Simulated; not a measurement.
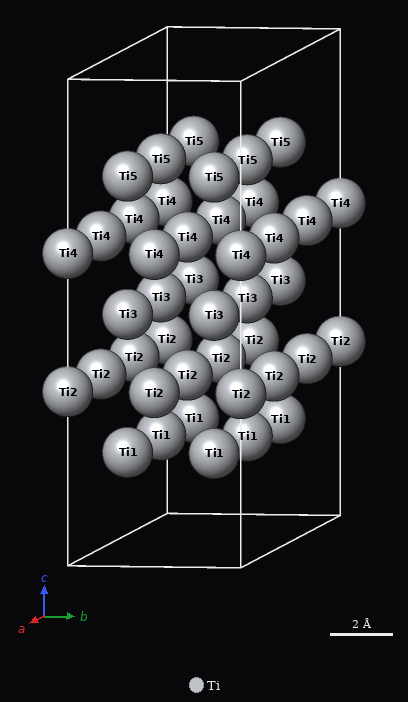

Fig. 1: The structure as given in the input (spheres-only view of the 3 × 2 repeat of the cell, with the vacuum cut short, seen slightly off an axis; atoms are numbered from 1 in the order of the input).

**Geometry relaxation, with input and output: Ti (part 1 of 2)**

The run: geometry relaxation of Ti (slab, 5 atoms in the cell). Method and program: DFT r2SCAN, scalar-relativistic, plane waves, PAW, no spin polarisation.

The structure derives from an entry of the Crystallography Open Database. It belongs to a series of runs on one base structure; here: (1 1 0) slab, atoms relaxed. Figures and captions count atoms from 1; the log counts them from 0 in places.

Output
```
Engine: dft, x86_64-unknown-linux-gnu
Pseudopotentials: kind: paw
Pseudopotential: Ti, paw, valence charge 12, recommended cutoff 500 eV (meta_gga), Ti.paw
Functional definition: r2SCAN
  parameter k0 = 0.174
  parameter k1 = 0.065
  parameter a1 = 4.9479
  exchange = r2scan_x(k0 = k0, k1 = k1, a1 = a1)
  correlation = r2scan_c
Crystal: 5 atoms, lattice volume = 180.925 Å³
Basis set: ecut = 500 eV, 4541 PW (Γ), exchange–correlation on 96×96×720 points (64 copies of the dense FFT grid, shifted against one another)
Bands: 36, of which v1, the nominal top of the filled ones, is band 30 counted from 1 (29 counted from 0)
Symmetry: 4 space group operations
k-points: 49 of 169
Non-local potential: Ti, projectors of the file, l = 0: 3, l = 1: 2, l = 2: 3, l = 3: 1
PAW form: soft (Blöchl's): semilocal exchange-correlation on the pseudo side does not see the compensation charge
PAW frozen core: Ti, regenerated for the run's functional (the file was generated under x = pbe(κ = 0.804, μ = 0.2195149727645171), c = pbe(β = 0.06672455060314922))
PAW one-centre angular grid: Ti, 590 points (default); XC on 160 Gauss nodes
Initial density: superposition of atomic densities (neutral atoms: chi_scale 0, normalization atom), corrected by the library's trained network
Initial wavefunctions: pseudopotential atomic-orbital guess
Functional: x = r2scan, c = r2scan; τ floored in thin density (d = 2e-4 eV/Å³)
SCF iter   1: F=—  HF=-12519.243684 eV  |F-HF|=—  |Δ(HF+E_count)|=         —  Δρ=1.65e-2  dr2=4.88e0  dr2_τ=5.40e-2  ethr=1.77e-3  p=0.000 e·Å  D=2.40e-13 V/Å  ΔV_dip=-0.00 eV  dr2_dipole=4.68e-5  V_vac-E_F(+/−)=4.10/4.10 eV  ⟨swp⟩=7.8  Hψ=8120  notcnv=0
efield: sawtooth ramp at fractional position 0.9800 (placed from the atoms, in the widest stretch of the axis that holds none; the zero of the levels goes with the place), width 0.0400; the density the first Hamiltonian is built on has a dipole p = 0.000 e·Å; the dipole correction subtracts the counter field D = 2.40e-13 V/Å, which shifts the + side's vacuum level by -0.00 eV against the − side's; the planar-averaged density in the ramp window peaks in size at 1.2e-4 e/Å³
preconditioner: auto → LDOS  [metal: Δε(μ)=0.018 eV  Ē_g=2.238 eV  σ=0.100 eV  W_gap=0.10  n_scr=16 (ndim 8)  ℏωp=12.3 eV  f_vac=0.455  D(μ)=12.73/eV (n_scr^D=144)  β→1.0]
SCF iter   2: F=—  HF=-12519.291753 eV  |F-HF|=—  |Δ(HF+E_count)|=   4.81e-2  Δρ=9.58e-3  dr2=3.40e-1  dr2_τ=2.66e-2  ethr=1.77e-3  p=0.000 e·Å  D=7.57e-5 V/Å  ΔV_dip=-0.00 eV  dr2_dipole=2.34e-5  V_vac-E_F(+/−)=4.34/4.34 eV  ⟨swp⟩=3.4  Hψ=3802  notcnv=0  defer=19
SCF iter   3: F=—  HF=-12519.294350 eV  |F-HF|=—  |Δ(HF+E_count)|=   2.60e-3  Δρ=3.37e-3  dr2=4.42e-2  dr2_τ=9.85e-4  ethr=5.67e-4  p=0.000 e·Å  D=8.74e-6 V/Å  ΔV_dip=-0.00 eV  dr2_dipole=2.53e-7  V_vac-E_F(+/−)=4.29/4.29 eV  ⟨swp⟩=2.5  Hψ=2917  notcnv=0  defer=19
SCF iter   4: F=—  HF=-12519.289094 eV  |F-HF|=—  |Δ(HF+E_count)|=   5.26e-3  Δρ=9.08e-4  dr2=2.94e-3  dr2_τ=3.23e-5  ethr=7.37e-5  p=0.000 e·Å  D=1.20e-5 V/Å  ΔV_dip=-0.00 eV  dr2_dipole=2.60e-7  V_vac-E_F(+/−)=4.35/4.35 eV  ⟨swp⟩=2.2  Hψ=2400  notcnv=0  defer=19
SCF iter   5: F=—  HF=-12519.290240 eV  |F-HF|=—  |Δ(HF+E_count)|=   1.15e-3  Δρ=4.07e-4  dr2=1.06e-3  dr2_τ=2.92e-5  ethr=4.90e-6  p=0.000 e·Å  D=6.32e-6 V/Å  ΔV_dip=-0.00 eV  dr2_dipole=9.91e-9  V_vac-E_F(+/−)=4.39/4.39 eV  ⟨swp⟩=2.4  Hψ=2429  notcnv=0  defer=19
SCF iter   6: F=—  HF=-12519.290263 eV  |F-HF|=—  |Δ(HF+E_count)|=   2.28e-5  Δρ=1.31e-4  dr2=1.61e-4  dr2_τ=2.00e-6  ethr=1.77e-6  p=0.000 e·Å  D=3.89e-6 V/Å  ΔV_dip=-0.00 eV  dr2_dipole=2.94e-9  V_vac-E_F(+/−)=4.41/4.41 eV  ⟨swp⟩=2.0  Hψ=2098  notcnv=0  defer=19
SCF iter   7: F=—  HF=-12519.290324 eV  |F-HF|=—  |Δ(HF+E_count)|=   6.09e-5  Δρ=9.34e-5  dr2=1.29e-4  dr2_τ=8.04e-7  ethr=2.68e-7  p=0.000 e·Å  D=1.81e-6 V/Å  ΔV_dip=-0.00 eV  dr2_dipole=6.73e-9  V_vac-E_F(+/−)=4.42/4.42 eV  ⟨swp⟩=2.1  Hψ=2225  notcnv=0  defer=19
SCF iter   8: F=—  HF=-12519.290326 eV  |F-HF|=—  |Δ(HF+E_count)|=   2.29e-6  Δρ=5.27e-5  dr2=3.66e-5  dr2_τ=8.72e-8  ethr=2.15e-7  p=0.000 e·Å  D=6.80e-7 V/Å  ΔV_dip=-0.00 eV  dr2_dipole=3.16e-9  V_vac-E_F(+/−)=4.42/4.42 eV  ⟨swp⟩=1.1  Hψ=1750  notcnv=0  defer=19
SCF iter   9: F=-12519.290326 eV  HF=-12519.290327 eV  |F-HF|=1.23e-6  |Δ(HF+E_count)|=   7.97e-7  Δρ=1.23e-5  dr2=1.65e-6  dr2_τ=8.90e-9  ethr=1.67e-8  p=0.000 e·Å  D=3.99e-8 V/Å  ΔV_dip=-0.00 eV  dr2_dipole=8.33e-11  V_vac-E_F(+/−)=4.43/4.43 eV  ⟨swp⟩=15.7  Hψ=15467  notcnv=0
SCF 1 converged in 9 iterations: F = -12519.290326 eV  dr2 = 1.65e-6
  greatest PAW one-centre occupation: 1.000 electrons in one spin orbital (limit 2), on the Ti atom at site 0 (counted from 0), in its partial waves of l = 1
relax step   1: F+E_penalty+E_count = -12519.29032582 eV  Δ(F+E_penalty+E_count) = +0.000e0 eV  max|allowed force component| = 4.249e-1 eV/Å  Δτ_max = 0.0000 Å  (9 SCF iters, dr2 threshold 1.00e-5 eV, accepted)
Initial density: handed on by an earlier stage of this run
Initial wavefunctions: those handed on with the density
SCF iter   1: F=—  HF=-12519.174743 eV  |F-HF|=—  |Δ(HF+E_count)|=         —  Δρ=2.83e-2  dr2=9.26e0  dr2_τ=4.38e0  ethr=3.10e-3  p=0.000 e·Å  D=3.99e-8 V/Å  ΔV_dip=-0.00 eV  dr2_dipole=9.56e-10  V_vac-E_F(+/−)=4.49/4.49 eV  ⟨swp⟩=6.3  Hψ=6315  notcnv=0  defer=2
efield: sawtooth ramp at fractional position 0.9800 (handed on by an earlier solve), width 0.0400; the density the first Hamiltonian is built on has a dipole p = 0.000 e·Å; the dipole correction subtracts the counter field D = 3.99e-8 V/Å, which shifts the + side's vacuum level by -0.00 eV against the − side's; the planar-averaged density in the ramp window peaks in size at 2.3e-6 e/Å³
preconditioner: auto → LDOS  [metal: Δε(μ)=0.007 eV  Ē_g=2.372 eV  σ=0.100 eV  W_gap=0.04  n_scr=16 (ndim 8)  ℏωp=12.3 eV  f_vac=0.476  D(μ)=11.12/eV (n_scr^D=130)  β→1.0]
SCF iter   2: F=—  HF=-12519.490608 eV  |F-HF|=—  |Δ(HF+E_count)|=   3.16e-1  Δρ=1.65e-2  dr2=4.78e0  dr2_τ=6.46e-2  ethr=3.10e-3  p=0.000 e·Å  D=1.86e-5 V/Å  ΔV_dip=-0.00 eV  dr2_dipole=6.60e-8  V_vac-E_F(+/−)=3.81/3.81 eV  ⟨swp⟩=3.6  Hψ=3586  notcnv=0  defer=21
SCF iter   3: F=—  HF=-12519.357720 eV  |F-HF|=—  |Δ(HF+E_count)|=   1.33e-1  Δρ=4.30e-3  dr2=2.67e-1  dr2_τ=2.40e-3  ethr=3.10e-3  p=0.000 e·Å  D=1.10e-6 V/Å  ΔV_dip=-0.00 eV  dr2_dipole=1.19e-8  V_vac-E_F(+/−)=4.32/4.32 eV  ⟨swp⟩=2.6  Hψ=2462  notcnv=0  defer=21
SCF iter   4: F=—  HF=-12519.365304 eV  |F-HF|=—  |Δ(HF+E_count)|=   7.58e-3  Δρ=2.30e-3  dr2=2.00e-2  dr2_τ=5.80e-4  ethr=4.45e-4  p=0.000 e·Å  D=6.29e-6 V/Å  ΔV_dip=-0.00 eV  dr2_dipole=8.89e-9  V_vac-E_F(+/−)=4.39/4.39 eV  ⟨swp⟩=2.0  Hψ=2351  notcnv=0  defer=19
SCF iter   5: F=—  HF=-12519.364442 eV  |F-HF|=—  |Δ(HF+E_count)|=   8.62e-4  Δρ=1.22e-3  dr2=2.87e-2  dr2_τ=1.80e-4  ethr=3.34e-5  p=0.000 e·Å  D=1.46e-6 V/Å  ΔV_dip=-0.00 eV  dr2_dipole=1.12e-9  V_vac-E_F(+/−)=4.45/4.45 eV  ⟨swp⟩=2.6  Hψ=3271  notcnv=0  defer=19
SCF iter   6: F=—  HF=-12519.364237 eV  |F-HF|=—  |Δ(HF+E_count)|=   2.04e-4  Δρ=4.67e-4  dr2=3.20e-3  dr2_τ=9.62e-6  ethr=3.34e-5  p=0.000 e·Å  D=1.45e-6 V/Å  ΔV_dip=-0.00 eV  dr2_dipole=1.61e-10  V_vac-E_F(+/−)=4.45/4.45 eV  ⟨swp⟩=1.0  Hψ=1753  notcnv=0  defer=19
SCF iter   7: F=—  HF=-12519.364219 eV  |F-HF|=—  |Δ(HF+E_count)|=   1.87e-5  Δρ=1.06e-4  dr2=4.71e-4  dr2_τ=9.04e-7  ethr=5.34e-6  p=0.000 e·Å  D=4.49e-7 V/Å  ΔV_dip=-0.00 eV  dr2_dipole=2.59e-12  V_vac-E_F(+/−)=4.45/4.45 eV  ⟨swp⟩=1.6  Hψ=1914  notcnv=0  defer=19
SCF iter   8: F=—  HF=-12519.364212 eV  |F-HF|=—  |Δ(HF+E_count)|=   6.73e-6  Δρ=4.78e-5  dr2=2.34e-5  dr2_τ=1.60e-7  ethr=7.84e-7  p=0.000 e·Å  D=4.80e-7 V/Å  ΔV_dip=-0.00 eV  dr2_dipole=4.58e-11  V_vac-E_F(+/−)=4.46/4.46 eV  ⟨swp⟩=1.9  Hψ=1955  notcnv=0  defer=19
SCF iter   9: F=—  HF=-12519.364214 eV  |F-HF|=—  |Δ(HF+E_count)|=   1.49e-6  Δρ=3.74e-5  dr2=1.89e-5  dr2_τ=1.16e-7  ethr=1.88e-8  p=0.000 e·Å  D=1.13e-7 V/Å  ΔV_dip=-0.00 eV  dr2_dipole=4.21e-12  V_vac-E_F(+/−)=4.47/4.47 eV  ⟨swp⟩=18.6  Hψ=17591  notcnv=0
SCF iter  10: F=-12519.364214 eV  HF=-12519.364214 eV  |F-HF|=8.10e-8  |Δ(HF+E_count)|=   6.50e-7  Δρ=1.26e-5  dr2=3.80e-7  dr2_τ=2.02e-8  ethr=1.88e-8  p=0.000 e·Å  D=1.45e-7 V/Å  ΔV_dip=-0.00 eV  dr2_dipole=1.07e-11  V_vac-E_F(+/−)=4.47/4.47 eV  ⟨swp⟩=10.6  Hψ=13095  notcnv=0
SCF 2 converged in 10 iterations: F = -12519.364214 eV  dr2 = 3.80e-7
  greatest PAW one-centre occupation: 1.001 electrons in one spin orbital (limit 2), on the Ti atom at site 1 (counted from 0), in its partial waves of l = 1
relax step   2: F+E_penalty+E_count = -12519.36421411 eV  Δ(F+E_penalty+E_count) = -7.389e-2 eV  max|allowed force component| = 1.348e-1 eV/Å  Δτ_max = 0.1937 Å  (10 SCF iters, dr2 threshold 1.13e-5 eV, accepted)
SCF iter   1: F=—  HF=-12519.111241 eV  |F-HF|=—  |Δ(HF+E_count)|=         —  Δρ=1.08e-2  dr2=3.13e0  dr2_τ=4.85e-1  ethr=3.10e-3  p=0.000 e·Å  D=1.45e-7 V/Å  ΔV_dip=-0.00 eV  dr2_dipole=9.22e-11  V_vac-E_F(+/−)=4.44/4.44 eV  ⟨swp⟩=3.3  Hψ=3832  notcnv=0  defer=8
efield: sawtooth ramp at fractional position 0.9800 (handed on by an earlier solve), width 0.0400; the density the first Hamiltonian is built on has a dipole p = 0.000 e·Å; the dipole correction subtracts the counter field D = 1.45e-7 V/Å, which shifts the + side's vacuum level by -0.00 eV against the − side's; the planar-averaged density in the ramp window peaks in size at 2.6e-6 e/Å³
preconditioner: auto → LDOS  [metal: Δε(μ)=0.001 eV  Ē_g=2.231 eV  σ=0.100 eV  W_gap=0.01  n_scr=16 (ndim 8)  ℏωp=12.3 eV  f_vac=0.461  D(μ)=11.11/eV (n_scr^D=130)  β→1.0]
SCF iter   2: F=—  HF=-12519.377747 eV  |F-HF|=—  |Δ(HF+E_count)|=   2.67e-1  Δρ=5.04e-3  dr2=5.65e-1  dr2_τ=9.89e-3  ethr=3.10e-3  p=0.000 e·Å  D=3.45e-6 V/Å  ΔV_dip=-0.00 eV  dr2_dipole=1.31e-8  V_vac-E_F(+/−)=4.64/4.64 eV  ⟨swp⟩=2.0  Hψ=2321  notcnv=0  defer=17
SCF iter   3: F=—  HF=-12519.368906 eV  |F-HF|=—  |Δ(HF+E_count)|=   8.84e-3  Δρ=1.48e-3  dr2=8.90e-3  dr2_τ=3.47e-4  ethr=9.41e-4  p=0.000 e·Å  D=3.14e-6 V/Å  ΔV_dip=-0.00 eV  dr2_dipole=3.48e-9  V_vac-E_F(+/−)=4.54/4.54 eV  ⟨swp⟩=2.0  Hψ=2013  notcnv=0  defer=19
SCF iter   4: F=—  HF=-12519.370119 eV  |F-HF|=—  |Δ(HF+E_count)|=   1.21e-3  Δρ=6.53e-4  dr2=2.09e-3  dr2_τ=6.05e-5  ethr=1.48e-5  p=0.000 e·Å  D=1.58e-6 V/Å  ΔV_dip=-0.00 eV  dr2_dipole=1.66e-10  V_vac-E_F(+/−)=4.52/4.52 eV  ⟨swp⟩=2.2  Hψ=2280  notcnv=0  defer=19
SCF iter   5: F=—  HF=-12519.369932 eV  |F-HF|=—  |Δ(HF+E_count)|=   1.87e-4  Δρ=2.39e-4  dr2=1.10e-3  dr2_τ=5.18e-6  ethr=3.48e-6  p=0.000 e·Å  D=1.38e-6 V/Å  ΔV_dip=-0.00 eV  dr2_dipole=1.28e-10  V_vac-E_F(+/−)=4.50/4.50 eV  ⟨swp⟩=2.0  Hψ=2185  notcnv=0  defer=19
SCF iter   6: F=—  HF=-12519.369951 eV  |F-HF|=—  |Δ(HF+E_count)|=   1.94e-5  Δρ=2.82e-4  dr2=1.22e-3  dr2_τ=6.84e-6  ethr=1.83e-6  p=0.000 e·Å  D=2.49e-7 V/Å  ΔV_dip=-0.00 eV  dr2_dipole=6.96e-13  V_vac-E_F(+/−)=4.48/4.48 eV  ⟨swp⟩=2.0  Hψ=1934  notcnv=0  defer=19
SCF iter   7: F=—  HF=-12519.369943 eV  |F-HF|=—  |Δ(HF+E_count)|=   8.15e-6  Δρ=7.96e-5  dr2=1.05e-4  dr2_τ=3.24e-7  ethr=1.83e-6  p=0.000 e·Å  D=2.73e-7 V/Å  ΔV_dip=-0.00 eV  dr2_dipole=2.20e-11  V_vac-E_F(+/−)=4.47/4.47 eV  ⟨swp⟩=1.0  Hψ=1747  notcnv=0  defer=19
SCF iter   8: F=—  HF=-12519.369945 eV  |F-HF|=—  |Δ(HF+E_count)|=   1.22e-6  Δρ=3.44e-5  dr2=2.00e-5  dr2_τ=8.87e-8  ethr=1.76e-7  p=-0.000 e·Å  D=-3.77e-8 V/Å  ΔV_dip=0.00 eV  dr2_dipole=7.44e-12  V_vac-E_F(+/−)=4.46/4.46 eV  ⟨swp⟩=2.0  Hψ=2161  notcnv=0  defer=19
SCF iter   9: F=-12519.369945 eV  HF=-12519.369945 eV  |F-HF|=3.07e-7  |Δ(HF+E_count)|=   5.14e-7  Δρ=7.21e-6  dr2=5.56e-7  dr2_τ=7.04e-9  ethr=1.89e-9  p=-0.000 e·Å  D=-6.12e-9 V/Å  ΔV_dip=0.00 eV  dr2_dipole=8.68e-12  V_vac-E_F(+/−)=4.46/4.46 eV  ⟨swp⟩=15.1  Hψ=15098  notcnv=0
SCF 3 converged in 9 iterations: F = -12519.369945 eV  dr2 = 5.56e-7
  greatest PAW one-centre occupation: 1.000 electrons in one spin orbital (limit 2), on the Ti atom at site 1 (counted from 0), in its partial waves of l = 1
relax step   3: F+E_penalty+E_count = -12519.36994474 eV  Δ(F+E_penalty+E_count) = -5.731e-3 eV  max|allowed force component| = 4.132e-2 eV/Å  Δτ_max = 0.0595 Å  (9 SCF iters, dr2 threshold 1.13e-6 eV, accepted)
SCF iter   1: F=—  HF=-12519.359737 eV  |F-HF|=—  |Δ(HF+E_count)|=         —  Δρ=4.16e-3  dr2=4.97e-1  dr2_τ=2.61e-2  ethr=2.71e-3  p=-0.000 e·Å  D=-6.13e-9 V/Å  ΔV_dip=0.00 eV  dr2_dipole=1.04e-14  V_vac-E_F(+/−)=4.45/4.45 eV  ⟨swp⟩=1.9  Hψ=2686  notcnv=0  defer=5
efield: sawtooth ramp at fractional position 0.9800 (handed on by an earlier solve), width 0.0400; the density the first Hamiltonian is built on has a dipole p = -0.000 e·Å; the dipole correction subtracts the counter field D = -6.13e-9 V/Å, which shifts the + side's vacuum level by +0.00 eV against the − side's; the planar-averaged density in the ramp window peaks in size at 2.4e-6 e/Å³
preconditioner: auto → LDOS  [metal: Δε(μ)=0.005 eV  Ē_g=2.249 eV  σ=0.100 eV  W_gap=0.03  n_scr=16 (ndim 8)  ℏωp=12.3 eV  f_vac=0.464  D(μ)=13.05/eV (n_scr^D=148)  β→1.0]
SCF iter   2: F=—  HF=-12519.369399 eV  |F-HF|=—  |Δ(HF+E_count)|=   9.66e-3  Δρ=1.19e-3  dr2=1.98e-2  dr2_τ=1.39e-3  ethr=8.29e-4  p=0.000 e·Å  D=3.94e-8 V/Å  ΔV_dip=-0.00 eV  dr2_dipole=6.99e-12  V_vac-E_F(+/−)=4.44/4.44 eV  ⟨swp⟩=1.0  Hψ=2156  notcnv=0  defer=11
SCF iter   3: F=—  HF=-12519.370405 eV  |F-HF|=—  |Δ(HF+E_count)|=   1.01e-3  Δρ=3.17e-4  dr2=1.85e-3  dr2_τ=9.78e-6  ethr=3.30e-5  p=0.000 e·Å  D=2.88e-7 V/Å  ΔV_dip=-0.00 eV  dr2_dipole=5.77e-12  V_vac-E_F(+/−)=4.45/4.45 eV  ⟨swp⟩=1.1  Hψ=1757  notcnv=0  defer=11
SCF iter   4: F=—  HF=-12519.370421 eV  |F-HF|=—  |Δ(HF+E_count)|=   1.67e-5  Δρ=2.26e-4  dr2=5.74e-4  dr2_τ=4.05e-6  ethr=3.09e-6  p=-0.000 e·Å  D=-6.89e-8 V/Å  ΔV_dip=0.00 eV  dr2_dipole=3.33e-13  V_vac-E_F(+/−)=4.45/4.45 eV  ⟨swp⟩=2.0  Hψ=2106  notcnv=0  defer=11
SCF iter   5: F=—  HF=-12519.370411 eV  |F-HF|=—  |Δ(HF+E_count)|=   1.05e-5  Δρ=3.66e-5  dr2=7.03e-6  dr2_τ=1.10e-7  ethr=9.56e-7  p=0.000 e·Å  D=4.80e-8 V/Å  ΔV_dip=-0.00 eV  dr2_dipole=5.22e-13  V_vac-E_F(+/−)=4.45/4.45 eV  ⟨swp⟩=1.6  Hψ=1818  notcnv=0  defer=11
SCF iter   6: F=—  HF=-12519.370332 eV  |F-HF|=—  |Δ(HF+E_count)|=   7.93e-5  Δρ=2.06e-5  dr2=1.05e-6  dr2_τ=3.26e-8  ethr=1.17e-8  p=0.000 e·Å  D=1.38e-8 V/Å  ΔV_dip=-0.00 eV  dr2_dipole=2.00e-12  V_vac-E_F(+/−)=4.46/4.46 eV  ⟨swp⟩=2.4  Hψ=2434  notcnv=0  defer=11
SCF iter   7: F=—  HF=-12519.370332 eV  |F-HF|=—  |Δ(HF+E_count)|=   6.47e-7  Δρ=1.02e-5  dr2=4.36e-7  dr2_τ=1.14e-8  ethr=1.75e-9  p=0.000 e·Å  D=1.76e-8 V/Å  ΔV_dip=-0.00 eV  dr2_dipole=3.13e-14  V_vac-E_F(+/−)=4.46/4.46 eV  ⟨swp⟩=2.6  Hψ=2477  notcnv=0  defer=11
SCF iter   8: F=-12519.370332 eV  HF=-12519.370332 eV  |F-HF|=4.25e-9  |Δ(HF+E_count)|=   3.23e-8  Δρ=3.01e-6  dr2=5.88e-8  dr2_τ=1.46e-9  ethr=1.67e-10  p=0.000 e·Å  D=2.98e-9 V/Å  ΔV_dip=-0.00 eV  dr2_dipole=2.02e-14  V_vac-E_F(+/−)=4.46/4.46 eV  ⟨swp⟩=12.5  Hψ=14358  notcnv=0
SCF 4 converged in 8 iterations: F = -12519.370332 eV  dr2 = 5.88e-8
relax step   4: F+E_penalty+E_count = -12519.37033226 eV  Δ(F+E_penalty+E_count) = -3.875e-4 eV  max|allowed force component| = 7.401e-3 eV/Å  Δτ_max = 0.0133 Å  (8 SCF iters, accepted)
iter 1 solved again at ethr=9.89e-11 eV; its pass at ethr=3.10e-3 eV (dr2=5.93e-8 eV) is discarded
SCF iter   1: F=—  HF=-12519.370332 eV  |F-HF|=—  |Δ(HF+E_count)|=         —  Δρ=3.01e-6  dr2=5.88e-8  dr2_τ=1.46e-9  ethr=9.89e-11  p=0.000 e·Å  D=2.98e-9 V/Å  ΔV_dip=-0.00 eV  dr2_dipole=1.99e-14  V_vac-E_F(+/−)=4.46/4.46 eV  ⟨swp⟩=1.0  Hψ=8255  notcnv=0
efield: sawtooth ramp at fractional position 0.9800 (kept from the solve that this one continues, or follows in the run), width 0.0400; the density the first Hamiltonian is built on has a dipole p = 0.000 e·Å; the dipole correction subtracts the counter field D = 2.98e-9 V/Å, which shifts the + side's vacuum level by -0.00 eV against the − side's; the planar-averaged density in the ramp window peaks in size at 2.4e-6 e/Å³
preconditioner: auto → LDOS  [metal: Δε(μ)=0.008 eV  Ē_g=2.244 eV  σ=0.100 eV  W_gap=0.05  n_scr=16 (ndim 8)  ℏωp=12.3 eV  f_vac=0.464  D(μ)=12.89/eV (n_scr^D=144)  β→1.0]
SCF iter   2: F=-12519.370332 eV  HF=-12519.370332 eV  |F-HF|=2.37e-8  |Δ(HF+E_count)|=   2.48e-8  Δρ=2.48e-6  dr2=4.65e-8  dr2_τ=3.68e-10  ethr=9.80e-11  p=0.000 e·Å  D=1.33e-9 V/Å  ΔV_dip=-0.00 eV  dr2_dipole=1.34e-18  V_vac-E_F(+/−)=4.46/4.46 eV  ⟨swp⟩=9.8  Hψ=10830  notcnv=0
SCF 5 converged in 2 iterations: F = -12519.370332 eV  dr2 = 4.65e-8
```

Cost: the r2SCAN relaxation behind this (5 atoms in its input) needed 9.4 min of wall time on one thread of Intel Xeon at 2.5 GHz (Skylake/Cascade Lake), with a peak memory of 1.1 GiB. Launch command: `dft run input.yaml --threads 1 --pin off --max-ram 2560MiB --backend cpu --events-out ev --progress --plain --runs-dir out`. The host was shared, and the program was a development build.
